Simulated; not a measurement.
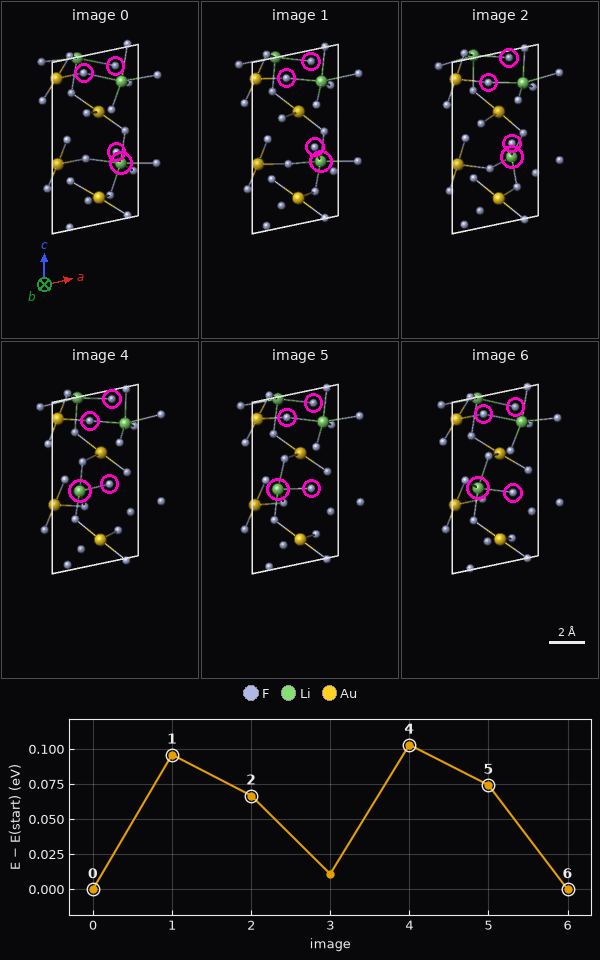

A nudged-elastic-band calculation for a defect cell of composition Li₃Au₄F₁₆ with a Li vacancy (23 atoms in the cell). Images are numbered from 0 (start) to 6 (end). A ball-and-stick model of the reduced simulation cell (origin moved), seen along the b axis. The atoms that move most are ringed. Lengths and directions refer to the drawn axes. Bonds to atoms that aren't drawn are left out.

Computed with DFT, PAW plane waves, PBE. Run with plane-wave cutoff 420 eV; k-point mesh 2 × 3 × 3; Fermi-Dirac smearing 0.1 eV; 5 movable images; climbing image; force threshold 0.05 eV/Å; iteration limit 40.

Q: Read off the barrier and say what moves.

A: The path has more than one stage, and so few images may leave a stage unresolved. A Li atom travels furthest, 3.03 Å from end to end, along [−3 −1 1], on a path that bends up to 0.22 Å away from the straight line. At the highest image its nearest neighbour (F) is 1.91 Å away, against 2.02 Å at the start, and the surrounding atoms stand up to 0.77 Å off the mean of their end positions. The two ends have the same energy, and the highest point, image 4, lies 0.103 eV above the start. The profile has 2 maxima (images 1, 4) with a dip at image 3 (+0.011 eV), so the process runs in steps. The band converged in 18 iterations. The largest component of the band force went from 4.8 to 0.037 eV/Å. The climbing image converged on the top of the path. Its curvatures weren't checked.

Limits of the set-up: the cell has an odd number of electrons but was run without spin polarisation; the k-point mesh may be coarse for a cell with partly filled bands; the periodic images lie only 5.5 Å apart, so the values are limited by the cell's size.

The run took 16 min on 4 threads of Intel(R) Xeon(R) Platinum 8375C CPU @ 2.90GHz (Ice Lake), on a shared host, peak memory 2.2 GiB.
